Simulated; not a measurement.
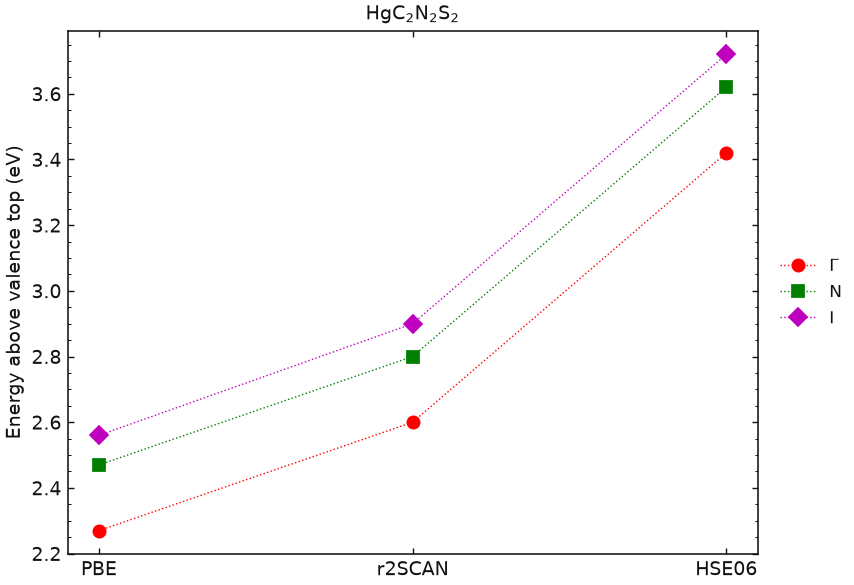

Lowest conduction level at each named k point, counted from the valence-band top at Y, by several methods on one cell of HgC$_{2}$N$_{2}$S$_{2}$, space group C2/m, 7 atoms in the primitive cell, relaxed with r2SCAN+rVV10; a = 5.72 Å, b = 5.72 Å, c = 6.34 Å, α = 93.71°, β = 93.71°, γ = 40.38°. All runs are without spin-orbit coupling and carry no moments. In reduced coordinates of the cell that was run, N is (0, −0.5, 0.5), I is (−0.28, −0.72, 0.5) and Y is (−0.5, −0.5, 1).

```csv
method,program,Γ (eV),N (eV),I (eV)
PBE,unnamed code,2.27,2.47,2.56
r2SCAN,unnamed code,2.60,2.80,2.90
HSE06,unnamed code,3.42,3.62,3.72
```

One method is left out: PBE0. Predict its row. It was run as: PBE0, built-in PAW set, 4×4×2 k mesh, 420 eV cutoff, fixed occupations.

Answer. PBE0 keeps the long-range exact exchange that HSE06 screens off, so it lies above HSE06, here by 0.74 eV at Γ. PBE0 gives 4.16 eV at Γ, 4.36 eV at N and 4.46 eV at I, which is +1.89 eV from PBE at Γ.

Does PBE0 shift these levels rigidly from PBE?

Answer. The shifts are +1.89 eV at Γ, +1.89 eV at N and +1.90 eV at I, and at points that aren't plotted +2.03 eV (Z), +1.94 eV (M), +2.01 eV (Y) and +1.97 eV (L): over the named points that both runs hold, a spread of 0.14 eV on a mean of 1.95 eV, so one shift describes them well.

How do the methods rank at Γ?

Answer. From low to high: PBE 2.27, r2SCAN 2.60, HSE06 3.42, PBE0 4.16 eV.

Settings. PBE: built-in PAW set, 8×8×4 k mesh, 420 eV cutoff, Fermi-Dirac smearing of 0.02 eV. r2SCAN: built-in PAW set, 8×8×4 k mesh, 500 eV cutoff, fixed occupations. HSE06: built-in PAW set, 4×4×2 k mesh, 420 eV cutoff, fixed occupations.

Spin-orbit coupling is left out, which matters for Hg. r2SCAN, HSE06 and PBE0: the PAW data sets were made with another functional. LDA, GGA and most meta-GGA functionals understate gaps. HSE06 and PBE0: the k mesh is coarse, so the values aren't converged, least of all with exact exchange. In reduced coordinates of the cell that was run, Z is (0, 0, −0.5), M is (0, −0.5, 0), Y is (−0.5, −0.5, 1) and L is (−0.5, −0.5, 0.5).

Wall time of the runs with 7 atoms in the input: PBE band structure, 8.1 s on 2 threads; r2SCAN single point, 14 s on 2 threads; PBE0 single point, 54 s on one NVIDIA H100 GPU, with 2 threads; HSE06 single point, 95 s on one NVIDIA H100 GPU, with 2 threads. They ran on 2 threads of AMD EPYC 7R13 (Zen 3), plus one NVIDIA H100 GPU for 2 of the runs. This isn't a like-for-like benchmark. The hosts were shared, so the times are rough. The program was a development build.
